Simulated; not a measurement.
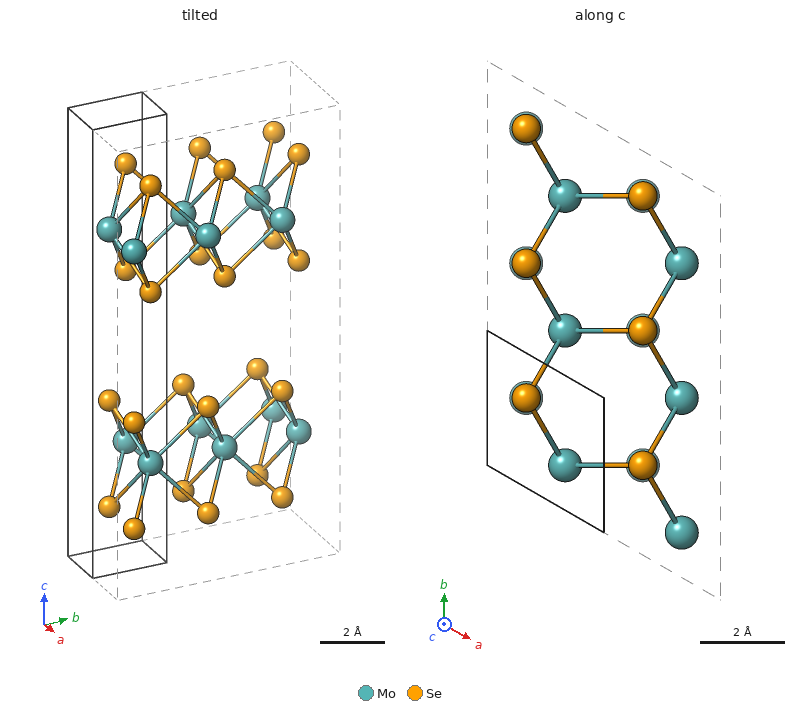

Ball-and-stick representation of a periodic structure, projected slightly off an axis and along the c axis. Solid lines give the conventional unit cell, repeated here 2×3×1 times. Cell: a = 3.221 Å, b = 3.221 Å, c = 14.385 Å, α = 90.00°, β = 90.00°, γ = 120.00°.

Summary of the structure:

The solid is MoSe$_{2}$. The atoms follow space group P6_3/mmc (No. 194); the Bravais lattice is primitive hexagonal. This arrangement goes by the name 2H molybdenite (MoS₂) type. Atoms per cell: 6 (2 Mo, 4 Se). About every Mo there are six Se in a trigonal prismatic arrangement at about 2.5 Å. Each Se atom is coordinated by three Mo in a trigonal pyramidal arrangement at about 2.5 Å. Some metal-metal contacts may not be counted. The contacts within bonding distance build MoSe2 layers parallel to (001).

Starting structure: a structure listed in the Materials Project. Later steps of the study changed the cell or its atoms. It was run through an electronic-structure code as a DFT input.

At this level of theory the cell isn't at rest (compressed, at 4 GPa), so its distances can differ from those at equilibrium, the more so the softer the solid.

The run behind this (6 atoms in its input, 2 SCF iterations) took 35 s of wall time on one thread of AMD EPYC 7R43 (Zen 3), with a peak memory of 0.5 GiB. The command was `dft run input.yaml --threads 1 --pin off --max-ram 2560MiB --backend cpu --events-out ev --progress --plain --runs-dir out`. The host was shared with other jobs. The program was a development build.
